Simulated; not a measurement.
# Calculations on GePt2

### Relaxation

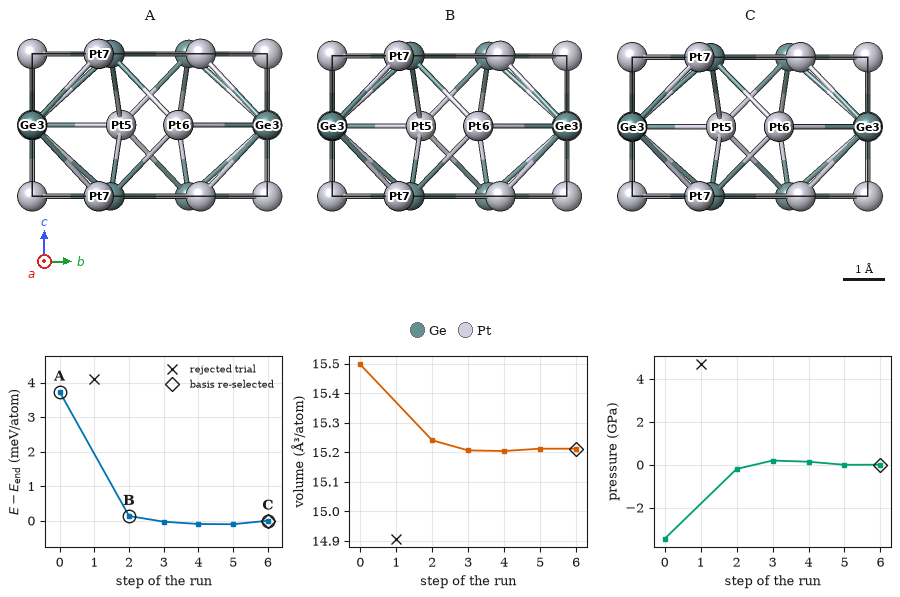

Frames of a relaxation of crystalline GePt2 (set up in P-62m), marked on the history of the run. The picture is a ball-and-stick view of the cell of the calculation, seen along the a axis.

Theory: DFT PBEsol, scalar-relativistic, plane waves, PAW. (plane-wave cutoff 420 eV; k-point mesh 6 × 6 × 10; occupations gaussian; smearing width 0.1 eV; no spin polarisation; cell and atoms relaxed; force threshold 0.005 eV/Å; at most 80 steps)

What happens along the run?

The largest moves relative to the cell, 0.012 Å, are those of Pt atoms. Ge stays in place. Cell: a = b 6.744 → 6.761 Å (+0.2 %), c 3.541 → 3.459 Å (−2.3 %). Volume −1.8 %. Some distances before and after: Ge–Pt 2.757 → 2.737 Å, Ge–Pt 2.604 → 2.589 Å. The space group stays P-62m (No. 189). Over 4 accepted moves (6 points after the start) the energy falls by 3.7 meV per atom. Largest force component: 0.02 eV/Å at the start, 0.0011 eV/Å at the end. Pressure: −3.45 GPa at the start and 0.00 GPa at the end. The line search rejected the trial step at point 1 of the run, counted from 0. At 1 point the geometry stayed and the basis and grid were re-selected for the new cell (energy shift of 0.1 meV per atom at most each time). Cost: 2.5 min on 2 threads of Intel(R) Xeon(R) Processor @ 2.70GHz, on a shared host, peak memory 0.73 GiB. Energy changes below include the shifts from bases selected anew. From step 0 to 2: volume −1.7 %, energy −3.6 meV per atom. From step 2 to 6: volume −0.2 %, energy −0.1 meV per atom.

```csv
step,"E − E(0), meV/atom","largest force component, eV/Å","pressure, GPa","volume, Å³/atom",note
0,0.00,0.0205,-3.45,15.497,
1,0.37,0.0650,4.67,14.907,rejected
2,-3.60,0.0126,-0.20,15.240,
3,-3.76,0.0113,0.20,15.206,
4,-3.83,0.0051,0.14,15.204,
5,-3.83,0.0011,0.00,15.212,
6,-3.73,0.0011,0.00,15.212,"same geometry, new basis"
```

### Relaxation

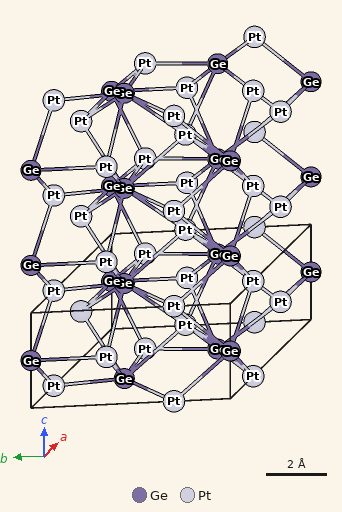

Starting structure of solid GePt₂ (set up in P-62m). Style: ball-and-stick. Shown: the cell of the calculation, repeated 1 × 1 × 3 with one cell outlined, from a free direction.

These are results of DFT r2SCAN, scalar-relativistic, plane waves, PAW, not measurements.

Input file:
```yaml
crystal:
  lattice:
    - [6.7439868524, 0.0, 0.0]
    - [-3.3719934262, 5.840463937, 0.0]
    - [0.0, 0.0, 3.54096268]
  atoms:
    - { symbol: Ge, position: [0.66666667, 0.33333333, 0.0] }
    - { symbol: Ge, position: [0.33333333, 0.66666667, 0.0] }
    - { symbol: Ge, position: [0.0, 0.0, 0.5] }
    - { symbol: Pt, position: [0.6218124, 0.0, 0.5] }
    - { symbol: Pt, position: [0.3781876, 0.3781876, 0.5] }
    - { symbol: Pt, position: [0.0, 0.6218124, 0.5] }
    - { symbol: Pt, position: [0.0, 0.28307249, 0.0] }
    - { symbol: Pt, position: [0.71692751, 0.71692751, 0.0] }
    - { symbol: Pt, position: [0.28307249, 0.0, 0.0] }
basis:
  ecutwfc: 500
kpoints:
  mp_grid: { grid: [6, 6, 10] }
hamiltonian:
  xc: r2scan
scf:
  occupations: { method: gaussian, width: 0.1 }
output:
  forces: true
  stress: true
  eigenvalues: true
relax:
  adjacent_minimum: "off"
  f_tol: 0.005
  max_steps: 80
  cell: { stress_tol: 0.05 }
```

Run as
```bash
dft run input.yaml --threads 2 --pin off --max-ram 5120MiB --backend cpu --events-out ev --progress --plain --runs-dir out
```

Predict the outcome.

The atoms keep their places relative to the cell (all moves are under 0.005 Å). The volume changes by −0.1 %, with a = b 6.744 → 6.724 Å (−0.3 %), c 3.541 → 3.557 Å (+0.4 %). Near-neighbour distances that change, for instance: Ge3–Pt4 2.550 → 2.545 Å, Ge1–Pt7 2.435 → 2.430 Å. The space group stays P-62m (No. 189). The energy falls by 0.1 meV per atom in 3 accepted moves (4 points after the start). Largest force component: 0.027 eV/Å at the start, 0.0031 eV/Å at the end. Pressure: −0.46 GPa at the start and 0.00 GPa at the end. At 1 point the geometry stayed and the basis and grid were re-selected for the new cell (energy shift of less than 0.05 meV per atom at most each time).

History of the run:

```json
{"step": "0", "E − E(0), meV/atom": "0.00", "largest force component, eV/Å": "0.0265", "pressure, GPa": "-0.46", "volume, Å³/atom": "15.497", "note": ""}
{"step": "1", "E − E(0), meV/atom": "-0.14", "largest force component, eV/Å": "0.0064", "pressure, GPa": "0.31", "volume, Å³/atom": "15.448", "note": ""}
{"step": "2", "E − E(0), meV/atom": "-0.16", "largest force component, eV/Å": "0.0063", "pressure, GPa": "-0.01", "volume, Å³/atom": "15.474", "note": ""}
{"step": "3", "E − E(0), meV/atom": "-0.16", "largest force component, eV/Å": "0.0031", "pressure, GPa": "0.00", "volume, Å³/atom": "15.474", "note": ""}
{"step": "4", "E − E(0), meV/atom": "-0.15", "largest force component, eV/Å": "0.0031", "pressure, GPa": "0.00", "volume, Å³/atom": "15.474", "note": "same geometry, new basis"}
```

### Scan

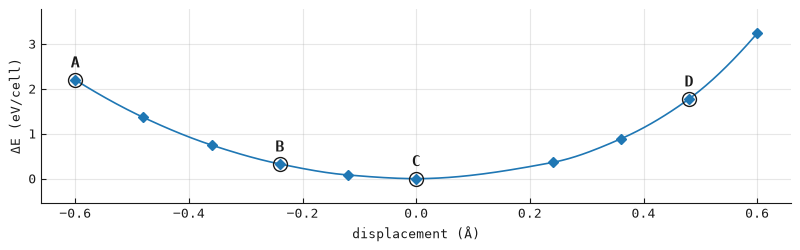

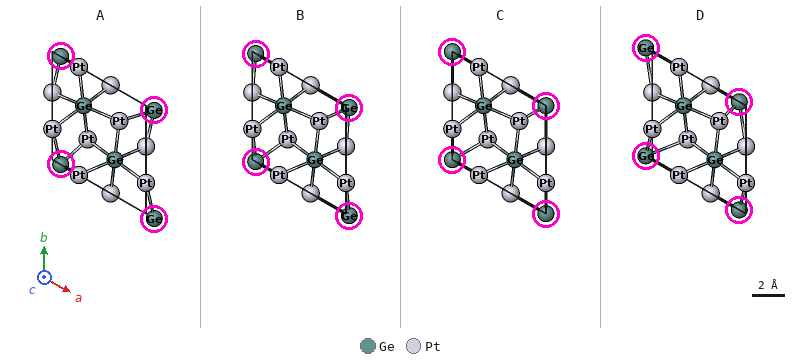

A scan of solid GePt2 (P-62m): a Ge atom (one in each cell of 9 atoms) is moved towards the nearest copy of atom 4 (Pt) at 2.549 Å, all else fixed. The lettered frames are marked on the plot. The picture is a ball-and-stick view of the cell of the calculation, seen along the c axis. The ringed atoms are those of the scanned coordinate.

Computed with an electronic-structure code, DFT PBEsol, scalar-relativistic, plane waves, PAW. Set-up: plane-wave cutoff 420 eV; k-point mesh 6 × 6 × 12; occupations gaussian; smearing width 0.15 eV; no spin polarisation. Energies (free energies at the smearing named) are counted from the relaxed crystal.

**Describe the profile.**

Of the computed points the lowest is at the displacement 0.00 Å, 0.00 eV/cell. The end points stand at 2.20 eV/cell (−0.60 Å) and 3.23 eV/cell (0.60 Å). A fit over the points gives a curvature at zero of about 12 eV/Å². The well is lopsided: at ±0.60 Å the energy is 1.5 times higher on the positive side. At the highest point the shortest interatomic distance is 1.95 Å, against 2.43 Å in the reference. The distortion takes the space group from P-62m to Amm2.
